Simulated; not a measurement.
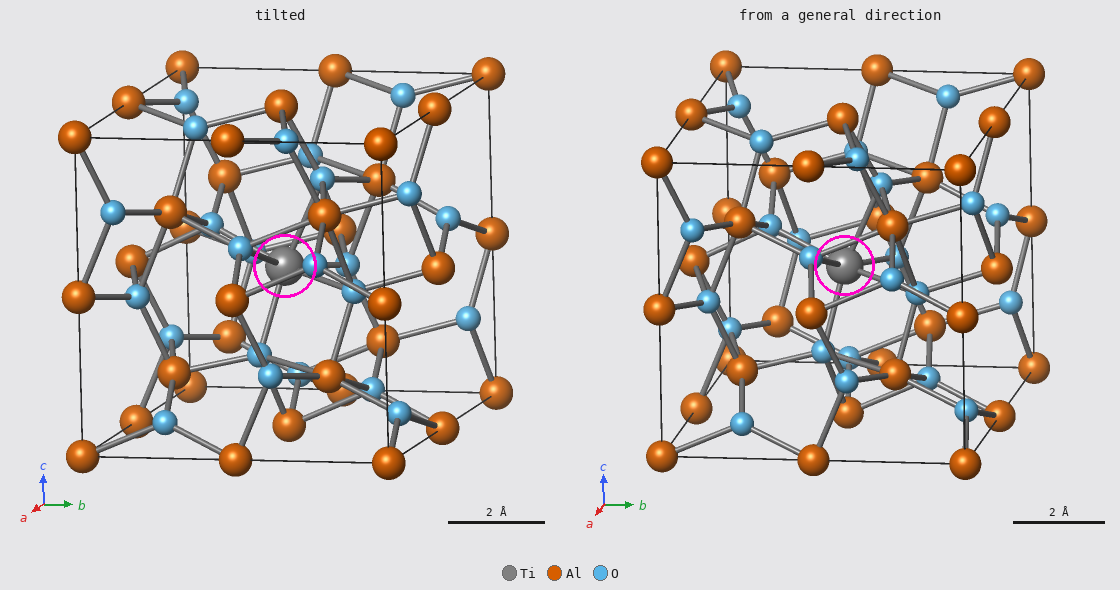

Drawn in the ball-and-stick manner and seen slightly off an axis and from a general direction. The lines enclose the supercell; boundary atoms appear with their images. The host is Al2O3, in a cell of 40 sites, and the cell is neutral. A ring marks the defect's site.

What imperfection does the supercell contain?

Titanium on an aluminium site (a substitutional impurity). It is bonded to six O in a distorted octahedral arrangement at about 1.9 to 2.1 Å. Not all metal-metal contacts are counted.

Computed with DFT PBEsol, scalar-relativistic, plane waves, PAW. Settings: an energy cutoff of 420 eV, k-grid 2×2×2, Gaussian smearing of 0.02 eV, collinear spins.

Is the defect spin-polarised?

Yes, 1.0 μB in the cell.

The atoms were relaxed in the host's cell with DFT PBEsol, scalar-relativistic, plane waves, PAW.

Cost: the PBEsol relaxation behind this (40 atoms in its input) took 29 s of wall time on 8 threads of Arm Neoverse V1, with a peak memory of 1.2 GiB. The machine was shared, so the time is rough. The program was a development build.
